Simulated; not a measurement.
## Band-structure calculation of Ni3Si

The run: band-structure calculation of Ni3Si (Pm-3m, 4 atoms in the cell). Method and program: DFT PBE, scalar-relativistic, plane waves, PAW, no spin polarisation.

The structure derives from an entry of the Crystallography Open Database.

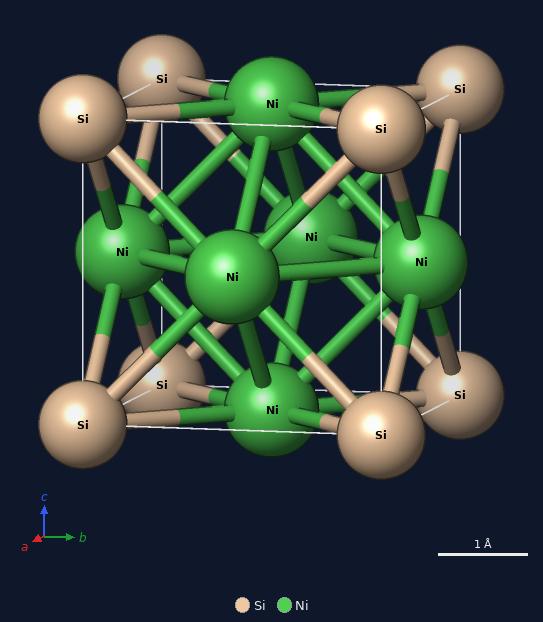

The structure (ball-and-stick view of the cell of the calculation, seen slightly off an axis). An atom can appear more than once, as a periodic image.

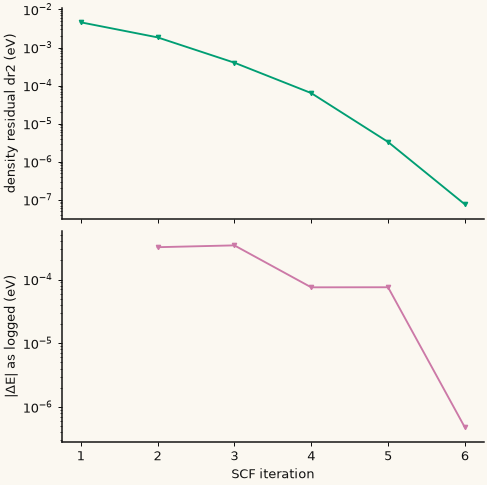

Convergence of the self-consistent field: density residual dr2 and size of the energy change against the SCF iteration. The residual falls at every step.

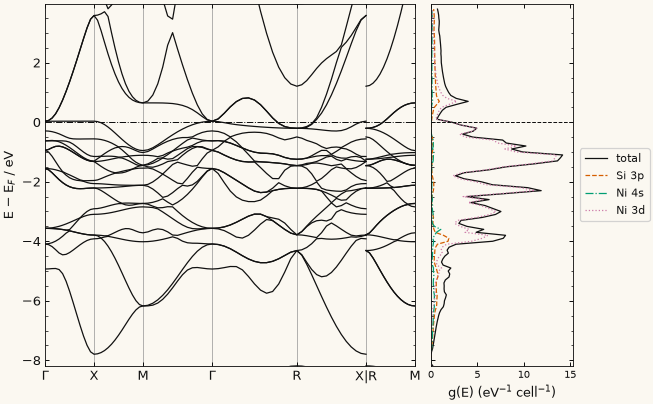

Band structure along Γ–X–M–Γ–R–X|R–M and density of states (projected on Löwdin-orthogonalised atomic shells), with energies from the Fermi level. Bands cross the Fermi level: a metal at this level of theory.

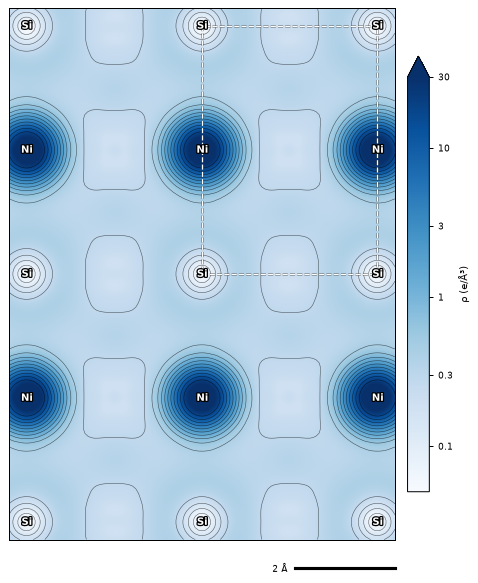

Valence electron density on the (101) plane of the conventional cell. The section cuts through Si and Ni sites. Si–Ni (2.48 Å): ρ is about 0.36 e/Å³ halfway. Away from the nuclei the density in this plane falls to 0.18 e/Å³ at its lowest. The plotted fields are those of the smooth pseudo-waves, so they aren't physical inside the PAW spheres.

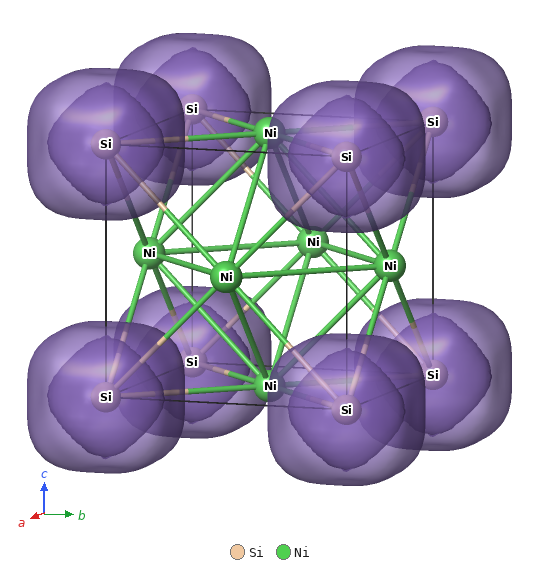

Isosurface of the electron localisation function at 0.55 (purple), seen slightly off an axis. Only the valence region is drawn (cores and ρ < 0.01 e/Å³ removed). Sticks mark near contacts. The outline is the cell set on symmetry axes. Values along some short contacts: Si–Ni (2.48 Å): the ELF is about 0.40 at the midpoint. Ni–Ni (2.48 Å): the ELF is about 0.25 at the midpoint (no localised pair between them).

These pictures come from the run below.

## Input file
```yaml
crystal:
  lattice:
    - [3.5062675424, 0.0, 0.0]
    - [0.0, 3.5062675424, 0.0]
    - [0.0, 0.0, 3.5062675424]
  atoms:
    - { symbol: Si, position: [0.0, 0.0, 0.0] }
    - { symbol: Ni, position: [0.0, 0.5, 0.5] }
    - { symbol: Ni, position: [0.5, 0.0, 0.5] }
    - { symbol: Ni, position: [0.5, 0.5, 0.0] }
basis:
  ecutwfc: 420
kpoints:
  mp_grid: { grid: [12, 12, 12] }
  band_path:
    path:
      - [[0.0, 0.0, 0.0], [0.0, 0.5, 0.0], [0.5, 0.5, 0.0], [0.0, 0.0, 0.0], [0.5, 0.5, 0.5], [0.0, 0.5, 0.0]]
      - [[0.5, 0.5, 0.5], [0.5, 0.5, 0.0]]
    npoints: 14
hamiltonian:
  xc: pbe
scf:
  occupations: { method: gaussian, width: 0.1 }
  n_extra_bands: 10
output:
  forces: true
  stress: true
  eigenvalues: true
  populations: true
  dos: { projected: true, de: 0.02, nscf_kmesh: { grid: [18, 18, 18] } }
  bader: true
  write_density: true
  write_potential: true
  elf: true
  volumetric_format: npy
```

Run as:
```bash
dft run input.yaml --threads 1 --pin off --max-ram 2560MiB --backend cpu --events-out ev --progress --plain --runs-dir out
```

## Log
```
scf.n_extra_bands = 10 over 29 filled bands (N_el = 58.0): the run solves 39 bands
Engine: dft, aarch64-unknown-linux-gnu
Pseudopotentials: kind: paw
Pseudopotential: Si, paw, valence charge 4, recommended cutoff 420 eV (normal), Si.paw
Pseudopotential: Ni, paw, valence charge 18, recommended cutoff 420 eV (normal), Ni.paw
Functional definition: PBE
  parameter kappa = 0.804
  parameter beta = 0.06672455060314922
  exchange = pbe_x(kappa = kappa, mu = beta*pi^2/3)
  correlation = pbe_c(beta = beta)
Crystal: 4 atoms, lattice volume = 43.106 Å³
Basis set: ecut = 420 eV, 847 PW (Γ), exchange–correlation on 48×48×48 points (8 copies of the dense FFT grid, shifted against one another)
Bands: 39, of which v1, the nominal top of the filled ones, is band 29 counted from 1 (28 counted from 0)
Symmetry: 48 space group operations
Space group: Pm-3m (ITA 221), of the structure as read, at distance tolerance 3.5e-5 Å
k-points: 84 of 1728
Non-local potential: Si, projectors of the file, l = 0: 2, l = 1: 2, l = 2: 2
Non-local potential: Ni, projectors of the file, l = 0: 3, l = 1: 2, l = 2: 3, l = 3: 1
PAW form: soft (Blöchl's): semilocal exchange-correlation on the pseudo side does not see the compensation charge
PAW one-centre angular grid: Si, 110 points (default); XC on 64 Gauss nodes
PAW one-centre angular grid: Ni, 590 points (default); XC on 64 Gauss nodes
Initial density: superposition of atomic densities (neutral atoms: chi_scale 0, normalization atom), corrected by the library's trained network
Initial wavefunctions: pseudopotential atomic-orbital guess
Functional: x = pbe(κ = 0.804, μ = 0.2195149727645171), c = pbe(β = 0.06672455060314922)
SCF iter   1: F=—  HF=-18156.806735 eV  |F-HF|=—  |Δ(HF+E_count)|=         —  Δρ=3.33e-3  dr2=4.60e-3  ethr=1.77e-3  ⟨swp⟩=5.2  Hψ=12447  notcnv=0  defer=23
preconditioner: auto → Kerker (q_TF=auto, 2.867 Å⁻¹)  [metal: Δε(μ)=0.035 eV  Ē_g=10.263 eV  σ=0.100 eV  W_gap=0.19  n_scr=18 (ndim 8)  ℏωp=33.0 eV  f_vac=0.001  D(μ)=2.07/eV (n_scr^D=18)]
SCF iter   2: F=—  HF=-18156.806413 eV  |F-HF|=—  |Δ(HF+E_count)|=   3.22e-4  Δρ=1.93e-3  dr2=1.85e-3  ethr=7.94e-6  ⟨swp⟩=2.0  Hψ=5601  notcnv=0  defer=64
SCF iter   3: F=—  HF=-18156.806069 eV  |F-HF|=—  |Δ(HF+E_count)|=   3.44e-4  Δρ=1.00e-3  dr2=4.00e-4  ethr=3.20e-6  ⟨swp⟩=2.6  Hψ=4347  notcnv=0  defer=64
SCF iter   4: F=—  HF=-18156.805994 eV  |F-HF|=—  |Δ(HF+E_count)|=   7.55e-5  Δρ=3.62e-4  dr2=6.36e-5  ethr=6.90e-7  ⟨swp⟩=1.2  Hψ=3255  notcnv=0  defer=64
SCF iter   5: F=—  HF=-18156.805918 eV  |F-HF|=—  |Δ(HF+E_count)|=   7.57e-5  Δρ=8.50e-5  dr2=3.31e-6  ethr=1.10e-7  ⟨swp⟩=1.9  Hψ=3629  notcnv=0  defer=64
SCF iter   6: F=-18156.805918 eV  HF=-18156.805918 eV  |F-HF|=2.94e-8  |Δ(HF+E_count)|=   4.77e-7  Δρ=1.53e-5  dr2=7.59e-8  ethr=1.72e-10  ⟨swp⟩=11.6  Hψ=25220  notcnv=0
SCF 1 converged in 6 iterations: F = -18156.805918 eV  dr2 = 7.59e-8
  greatest PAW one-centre occupation: 1.001 electrons in one spin orbital (limit 2), on the Ni atom at site 3 (counted from 0), in its partial waves of l = 1
NSCF: frozen V_eff on 86 k-points
NSCF: frozen V_eff on 220 k-points
SCF converged after 6 iterations
Free energy (F): -18156.805918 eV
Harris-Foulkes:  -18156.805918 eV  (|F-HF|=2.94e-8)
Internal energy: -18156.795392 eV  (E = F + TS)
E sigma→0 (E₀):  -18156.800655 eV
Entropy (-TS):   -0.010525 eV (-2.631 meV/atom)
Fermi energy:    17.512093 eV
--- Per-component energies (eV) ---
  E_band       = -844.832295
  E_kinetic    = 895.852749
  E_local      = -11627.801632  (includes V_loc(G=0)·N_el)
  E_nonlocal   = 1931.864486
  E_hartree    = 4958.654980
  E_xc         = -313.171483
  E_vxc        = -379.746239  (∫ρ·V_xc dr)
  E_paw        = -5403.887707  (= ΣΔE_a)
  E_vpaw       = -1582.309888  (= ΣTr[D̂ρ^β])
  E_aug_tail   = 0.001554  (compensation charges beyond the density's cutoff)
  E_ewald      = -8598.308338
  E_smearing   = -0.010525  (= −TS)
  E_closure    = -0.000000  (closes the sum)
  Σ components = -18156.805918   (vs F -18156.805918, Δ=0.00e0)
--- Forces (eV/Å), atoms counted from 1 ---
  atom   1  Si    -0.00000000    -0.00000000    -0.00000000
  atom   2  Ni     0.00000000     0.00000000    -0.00000000
  atom   3  Ni     0.00000000    -0.00000000     0.00000000
  atom   4  Ni     0.00000000    -0.00000000    -0.00000000
  max |Σ_I F_I| component: 1.17e-28 eV/Å
--- Stress (GPa, compression-positive) ---
        0.009758       0.000000       0.000000
        0.000000       0.009758       0.000000
       -0.000000       0.000000       0.009758
  P = ⅓ Tr σ = 0.0098 GPa (0.098 kbar)
--- Band table (eV; the first three rows and the last of 84) ---
  k-point 0: bands = ["-85.6782", "-85.6424", "-85.6424", "-46.1502", "-46.1502", "-46.1502", "-46.0939", "-46.0939", "-46.0939", "-45.9317", "-45.9317", "-45.9317", "5.5183", "12.5793", "13.4204", "13.4204", "13.9456", "13.9456", "13.9456", "15.9559", "15.9559", "15.9559", "16.5661", "16.5661", "16.5661", "16.8847", "16.8847", "17.2190", "17.5454", "17.5454", "17.5454", "22.2995", "23.8008", "23.8008", "28.0079", "28.0079", "28.0079", "31.4294", "31.4294"]
  k-point 1: bands = ["-85.6776", "-85.6429", "-85.6424", "-46.1490", "-46.1490", "-46.1485", "-46.0943", "-46.0943", "-46.0940", "-45.9337", "-45.9325", "-45.9325", "5.5998", "12.5961", "13.3010", "13.4787", "13.9383", "13.9383", "13.9695", "15.7748", "15.7748", "15.9297", "16.3082", "16.6737", "16.6737", "16.8862", "16.8971", "17.1851", "17.5455", "17.6926", "17.6926", "22.4940", "23.7841", "24.0586", "27.7460", "27.7460", "27.8029", "30.4518", "30.4518"]
  k-point 2: bands = ["-85.6761", "-85.6445", "-85.6424", "-46.1453", "-46.1453", "-46.1436", "-46.0955", "-46.0955", "-46.0943", "-45.9394", "-45.9350", "-45.9350", "5.8413", "12.4840", "13.0675", "13.6469", "13.9121", "13.9121", "14.0382", "15.5139", "15.5139", "15.8546", "15.8998", "16.6939", "16.6939", "16.8208", "16.8864", "17.0875", "17.5458", "18.1652", "18.1652", "22.7150", "23.7348", "24.8918", "26.8791", "26.8791", "27.4139", "30.2569", "30.2569"]
  k-point 83: bands = ["-85.6542", "-85.6542", "-85.6542", "-46.1743", "-46.1743", "-46.1743", "-46.0983", "-46.0400", "-46.0400", "-46.0400", "-45.8995", "-45.8995", "9.3254", "13.1986", "13.1986", "13.1986", "13.7293", "13.7293", "13.7293", "15.2923", "15.2923", "15.2923", "16.0539", "16.0539", "16.0539", "16.2676", "16.2676", "17.0167", "17.3072", "17.3072", "17.3072", "18.7210", "21.4927", "21.4927", "21.4927", "33.9711", "33.9711", "34.4802", "34.4802"]
--- Löwdin populations: 4 sites ---
  site symbol       q [e]
     0     Si      4.4042
     1     Ni     17.6344
     2     Ni     17.6344
     3     Ni     17.6344
  spilling = 0.011943 (of n_electrons = 58.000000)
--- Bader charges: 4 sites ---
  site symbol  charge [e]  shift [e]
     0     Si      0.4198     0.0074
     1     Ni     -0.1399     0.0025
     2     Ni     -0.1399     0.0025
     3     Ni     -0.1399     0.0025
  estimated error of the sums over rays = 3.6e-4 e
```

## File bader_charges.tsv
```
# site	symbol	x_ang	y_ang	z_ang	partial_charge_e	electrons	volume_ang3	relative_density_drop	shared_charge_e	partial_wave_shift_e
# quadrature_error_electrons = 3.6e-4
0	Si	0.0000	0.0000	0.0000	0.41982	13.58018	11.10	-	0.41982	0.00738
1	Ni	0.0000	1.7531	1.7531	-0.13994	28.13994	10.67	-	-0.13994	0.00246
2	Ni	1.7531	0.0000	1.7531	-0.13994	28.13994	10.67	-	-0.13994	0.00246
3	Ni	1.7531	1.7531	0.0000	-0.13994	28.13994	10.67	-	-0.13994	0.00246
```

## File populations.tsv
```
# site	symbol	l	j	q
# orbitals = lowdin
# n_electrons = 58.000000
# spilling = 0.011943
0	Si	0_3S	-	1.458259
0	Si	1_3P	-	2.945965
1	Ni	0_3S	-	1.992454
1	Ni	0_4S	-	0.740429
1	Ni	1_3P	-	5.996374
1	Ni	2_3D	-	8.905103
2	Ni	0_3S	-	1.992454
2	Ni	0_4S	-	0.740429
2	Ni	1_3P	-	5.996374
2	Ni	2_3D	-	8.905103
3	Ni	0_3S	-	1.992454
3	Ni	0_4S	-	0.740429
3	Ni	1_3P	-	5.996374
3	Ni	2_3D	-	8.905103
```

## Key numbers

```json
{"quantity": "outcome", "value": "converged"}
{"quantity": "space group (tolerance 0.01 Å)", "value": "Pm-3m (221)"}
{"quantity": "electrons treated", "value": "58"}
{"quantity": "free energy", "value": "−18156.8059 eV"}
{"quantity": "Fermi energy", "value": "17.512 eV"}
{"quantity": "gap on the k-point mesh", "value": "none (metallic)"}
{"quantity": "pressure", "value": "0.01 GPa"}
{"quantity": "largest force (length of the vector)", "value": "under 0.001 eV/Å"}
{"quantity": "hardware", "value": "1 thread of Arm Neoverse V1, 24 GiB of memory available, shared host"}
{"quantity": "wall time", "value": "51 s"}
{"quantity": "peak memory", "value": "0.44 GiB"}
```

The run has no spin polarisation, so a magnetic state may lie lower.
